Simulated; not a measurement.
**Band-structure calculation of SiO$_{2}$ (part 2 of 2)**

The same run, continued: SiO$_{2}$ (Pnnm, 24 atoms in the cell); DFT r2SCAN, scalar-relativistic, plane waves, PAW, no spin polarisation; cutoff 500 eV, 6×4×4 k-mesh, Gaussian smearing of 0.02 eV. The structure derives from a Materials Project entry.

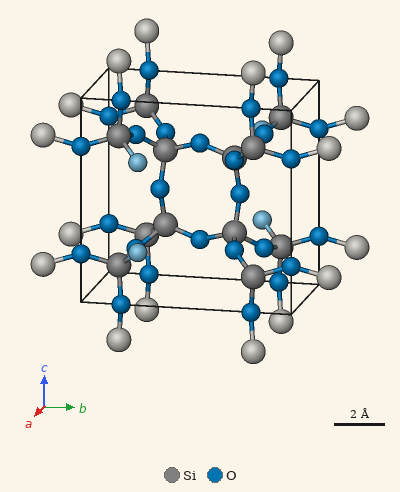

Figure 1. The structure as given in the input (ball-and-stick view of the cell of the calculation, seen slightly off an axis; neighbours outside the cell are drawn fainter). An atom can appear more than once, as a periodic image.

### Output, continued
```
  k-point 2: bands = ["-20.0678", "-20.0678", "-19.6247", "-19.6247", "-19.0138", "-19.0138", "-18.4239", "-18.4239", "-18.2039", "-18.2039", "-18.1636", "-18.1636", "-18.1549", "-18.1549", "-18.1516", "-18.1516", "-8.9764", "-8.9764", "-7.9354", "-7.9354", "-6.6046", "-6.6046", "-5.8749", "-5.8749", "-5.4557", "-5.4557", "-5.3185", "-5.3185", "-5.2337", "-5.2337", "-5.1444", "-5.1444", "-3.1033", "-3.1033", "-2.5963", "-2.5963", "-2.3892", "-2.3892", "-2.3075", "-2.3075", "-2.1987", "-2.1987", "-1.8883", "-1.8883", "-1.8214", "-1.8214", "-1.6236", "-1.6236", "-1.5322", "-1.5322", "-1.3724", "-1.3724", "-0.9691", "-0.9691", "-0.8606", "-0.8606", "-0.5365", "-0.5365", "-0.4576", "-0.4576", "-0.1675", "-0.1675", "0.0109", "0.0109", "7.3030", "7.3030", "9.3029", "9.3029", "9.4608", "9.4608", "10.3772", "10.3772", "10.4312", "10.4312", "10.6898", "10.6898", "11.4227", "11.4227", "11.4632", "11.4632", "11.6372", "11.6372", "12.0551", "12.0551", "12.3837", "12.3837", "12.6520", "12.6520", "12.7294", "12.7294", "13.1762", "13.1762", "13.1796", "13.1796", "13.3840", "13.3840", "14.2511", "14.2511", "14.3839", "14.3839", "14.8121", "14.8121", "14.9102", "14.9102", "15.2201", "15.2201", "15.7798", "15.7798", "15.9932", "15.9932", "16.6914", "16.6914", "16.8644", "16.8644", "16.9344", "16.9344", "17.1325", "17.1325", "17.2521", "17.2521", "18.2380", "18.2380", "18.3966", "18.3966"]
  k-point 35: bands = ["-19.7843", "-19.7843", "-19.3002", "-19.3002", "-19.2945", "-19.2945", "-18.8141", "-18.8141", "-18.2290", "-18.2290", "-18.1964", "-18.1964", "-18.1920", "-18.1920", "-18.1676", "-18.1676", "-8.3883", "-8.3883", "-7.4457", "-7.4457", "-7.3472", "-7.3472", "-6.0417", "-6.0417", "-5.3895", "-5.3895", "-5.1205", "-5.1205", "-4.9469", "-4.9469", "-4.8199", "-4.8199", "-3.0732", "-3.0732", "-2.8681", "-2.8681", "-2.6204", "-2.6204", "-2.5828", "-2.5828", "-2.1632", "-2.1632", "-1.9863", "-1.9863", "-1.8645", "-1.8645", "-1.8159", "-1.8159", "-1.6689", "-1.6689", "-1.3764", "-1.3764", "-1.1742", "-1.1742", "-0.7740", "-0.7740", "-0.5529", "-0.5529", "-0.4382", "-0.4382", "-0.2043", "-0.2043", "-0.1019", "-0.1019", "9.3165", "9.3165", "9.3222", "9.3222", "9.4769", "9.4769", "9.4965", "9.4965", "10.6864", "10.6864", "11.0772", "11.0772", "11.0781", "11.0781", "11.2069", "11.2069", "11.3617", "11.3617", "11.6825", "11.6825", "12.0143", "12.0143", "12.1939", "12.1939", "13.0613", "13.0613", "13.3184", "13.3184", "13.6286", "13.6286", "13.6988", "13.6988", "13.8643", "13.8643", "14.1764", "14.1764", "14.9356", "14.9356", "15.2788", "15.2788", "15.3230", "15.3230", "15.7092", "15.7092", "15.7450", "15.7450", "16.1499", "16.1499", "16.7327", "16.7327", "16.9014", "16.9014", "17.7563", "17.7563", "18.1737", "18.1737", "18.4711", "18.4711", "18.5794", "18.5794"]
--- Löwdin populations: 24 sites ---
  site symbol       q [e]
     0     Si      2.1158
     1     Si      2.1158
     2     Si      2.1158
     3     Si      2.1158
     4     Si      2.1158
     5     Si      2.1158
     6     Si      2.1158
     7     Si      2.1158
     8      O      6.8365
     9      O      6.8305
    10      O      6.8365
    11      O      6.8365
    12      O      6.8311
    13      O      6.8311
    14      O      6.8305
    15      O      6.8311
    16      O      6.8311
    17      O      6.8305
    18      O      6.8311
    19      O      6.8311
    20      O      6.8311
    21      O      6.8365
    22      O      6.8305
    23      O      6.8311
  spilling = 0.013723 (of n_electrons = 128.000000)
```

### File populations.tsv
```
# site	symbol	l	j	q
# orbitals = lowdin
# n_electrons = 128.000000
# spilling = 0.013723
0	Si	0_3S	-	0.657159
0	Si	1_3P	-	1.458672
1	Si	0_3S	-	0.657159
1	Si	1_3P	-	1.458672
2	Si	0_3S	-	0.657159
2	Si	1_3P	-	1.458672
3	Si	0_3S	-	0.657159
3	Si	1_3P	-	1.458672
4	Si	0_3S	-	0.657159
4	Si	1_3P	-	1.458672
5	Si	0_3S	-	0.657159
5	Si	1_3P	-	1.458672
6	Si	0_3S	-	0.657159
6	Si	1_3P	-	1.458672
7	Si	0_3S	-	0.657159
7	Si	1_3P	-	1.458672
8	O	0_2S	-	1.597942
8	O	1_2P	-	5.238580
9	O	0_2S	-	1.604677
9	O	1_2P	-	5.225849
10	O	0_2S	-	1.597942
10	O	1_2P	-	5.238580
11	O	0_2S	-	1.597942
11	O	1_2P	-	5.238580
12	O	0_2S	-	1.605583
12	O	1_2P	-	5.225499
13	O	0_2S	-	1.605583
13	O	1_2P	-	5.225499
14	O	0_2S	-	1.604677
14	O	1_2P	-	5.225849
15	O	0_2S	-	1.605583
15	O	1_2P	-	5.225499
16	O	0_2S	-	1.605583
16	O	1_2P	-	5.225499
17	O	0_2S	-	1.604677
17	O	1_2P	-	5.225849
18	O	0_2S	-	1.605583
18	O	1_2P	-	5.225499
19	O	0_2S	-	1.605583
19	O	1_2P	-	5.225499
20	O	0_2S	-	1.605583
20	O	1_2P	-	5.225499
21	O	0_2S	-	1.597942
21	O	1_2P	-	5.238580
22	O	0_2S	-	1.604677
22	O	1_2P	-	5.225849
23	O	0_2S	-	1.605583
23	O	1_2P	-	5.225499
```

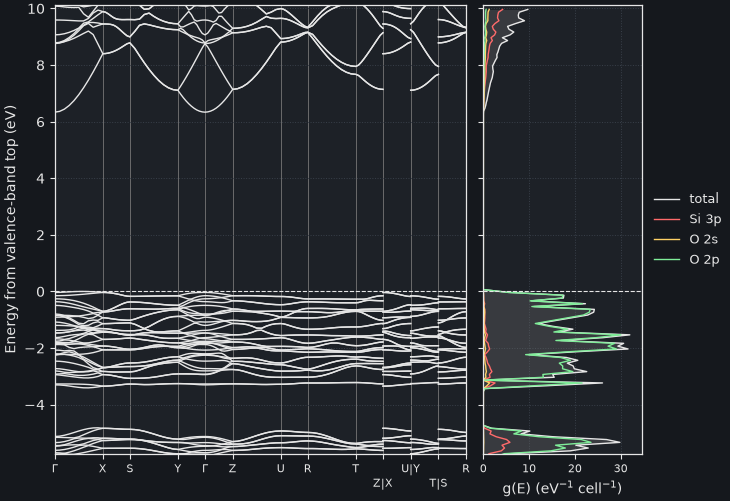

Figure 2. Band structure along Γ–X–S–Y–Γ–Z–U–R–T–Z|X–U|Y–T|S–R and density of states (projected on Löwdin-orthogonalised atomic shells), with energies from the valence-band top. There is a gap of 6.34 eV on this path.

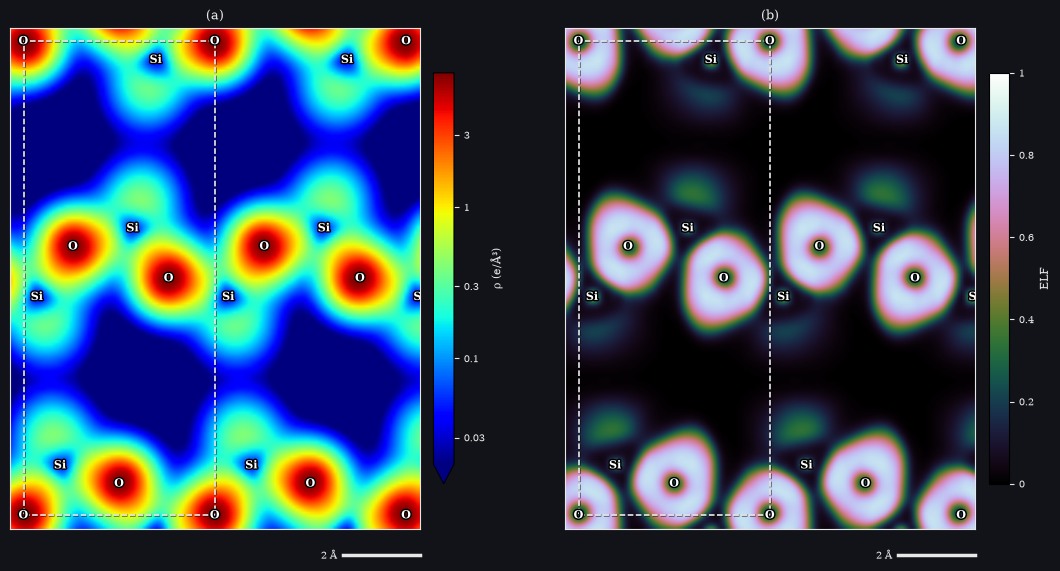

Figure 3. (a) valence pseudo-density; (b) electron localisation function on the (011̄) plane of the conventional cell. Atoms in the plane: Si and O. The density dies away to nearly zero in the voids. The plotted fields are those of the smooth pseudo-waves, so they aren't physical inside the PAW spheres.

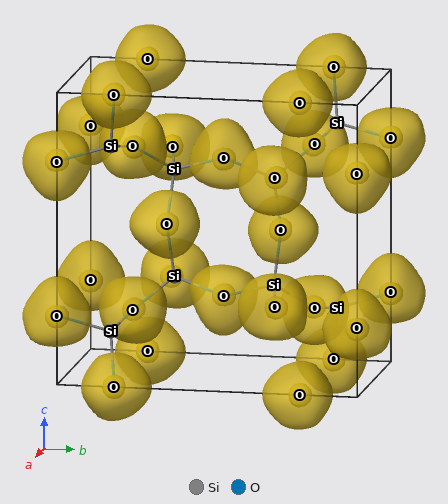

Figure 4. Isosurface of the electron localisation function at 0.65 (yellow), seen slightly off an axis. Only the valence region is drawn (cores and ρ < 0.01 e/Å³ removed). Sticks mark near contacts. The outline is the cell set on symmetry axes.

This output came from the following input.

### Input
```yaml
crystal:
  lattice:
    - [4.9655301881, 0.0, 0.0]
    - [0.0, 8.8035277408, 0.0]
    - [0.0, 0.0, 8.5972056491]
  atoms:
    - { symbol: Si, position: [0.9394936047, 0.1722095228, 0.1832680346] }
    - { symbol: Si, position: [0.0605063953, 0.8277904772, 0.1832680346] }
    - { symbol: Si, position: [0.4394936047, 0.3277904772, 0.3167319654] }
    - { symbol: Si, position: [0.9394936047, 0.1722095228, 0.8167319654] }
    - { symbol: Si, position: [0.0605063953, 0.8277904772, 0.8167319654] }
    - { symbol: Si, position: [0.4394936047, 0.3277904772, 0.6832680346] }
    - { symbol: Si, position: [0.5605063953, 0.6722095228, 0.3167319654] }
    - { symbol: Si, position: [0.5605063953, 0.6722095228, 0.6832680346] }
    - { symbol: O, position: [0.003184591, 0.8092254553, 0.0] }
    - { symbol: O, position: [0.5, 0.5, 0.2636110955] }
    - { symbol: O, position: [0.503184591, 0.6907745447, 0.5] }
    - { symbol: O, position: [0.996815409, 0.1907745447, 0.0] }
    - { symbol: O, position: [0.1294759002, 0.2874053173, 0.7206361448] }
    - { symbol: O, position: [0.8705240998, 0.7125946827, 0.7206361448] }
    - { symbol: O, position: [0.0, 0.0, 0.7636110955] }
    - { symbol: O, position: [0.6294759002, 0.2125946827, 0.2206361448] }
    - { symbol: O, position: [0.3705240998, 0.7874053173, 0.2206361448] }
    - { symbol: O, position: [0.5, 0.5, 0.7363889045] }
    - { symbol: O, position: [0.3705240998, 0.7874053173, 0.7793638552] }
    - { symbol: O, position: [0.1294759002, 0.2874053173, 0.2793638552] }
    - { symbol: O, position: [0.6294759002, 0.2125946827, 0.7793638552] }
    - { symbol: O, position: [0.496815409, 0.3092254553, 0.5] }
    - { symbol: O, position: [0.0, 0.0, 0.2363889045] }
    - { symbol: O, position: [0.8705240998, 0.7125946827, 0.2793638552] }
basis:
  ecutwfc: 500
kpoints:
  mp_grid: { grid: [6, 4, 4] }
  band_path:
    path:
      - [[0.0, 0.0, 0.0], [0.5, 0.0, 0.0], [0.5, 0.5, 0.0], [0.0, 0.5, 0.0], [0.0, 0.0, 0.0], [0.0, 0.0, 0.5], [0.5, 0.0, 0.5], [0.5, 0.5, 0.5], [0.0, 0.5, 0.5], [0.0, 0.0, 0.5]]
      - [[0.5, 0.0, 0.0], [0.5, 0.0, 0.5]]
      - [[0.0, 0.5, 0.0], [0.0, 0.5, 0.5]]
      - [[0.5, 0.5, 0.0], [0.5, 0.5, 0.5]]
    npoints: 10
hamiltonian:
  xc: r2scan
scf:
  occupations: { method: gaussian, width: 0.02 }
  n_extra_bands: 60
output:
  forces: true
  stress: true
  eigenvalues: true
  populations: true
  dos: { projected: true, de: 0.02, nscf_kmesh: { grid: [9, 6, 6] } }
  bader: false
  write_density: true
  write_potential: true
  elf: true
  volumetric_format: npy
```

Launched with:
```bash
dft run input.yaml --threads 4 --pin off --max-ram 10240MiB --backend cpu --events-out ev --progress --plain --runs-dir out
```

### Summary

| quantity | value |
| --- | --- |
| outcome | converged |
| space group (tolerance 0.01 Å) | Pnnm (58) |
| electrons treated | 128 |
| free energy | −14240.5309 eV |
| Fermi energy | 3.329 eV |
| gap on the k-point mesh | 6.34 eV |
| gap on the band path | 6.34 eV |
| pressure | 0.00 GPa |
| largest force (length of the vector) | under 0.001 eV/Å |
| hardware | 4 threads of Intel Xeon @ 2.50GHz (Skylake/Cascade Lake), 32 GiB of memory available, shared host |
| wall time | 4.8 min (CPU time 19 min) |
| peak memory | 4.8 GiB |

### Notes

Warnings of the run: the exchange-correlation potential is rough where the density is thin.
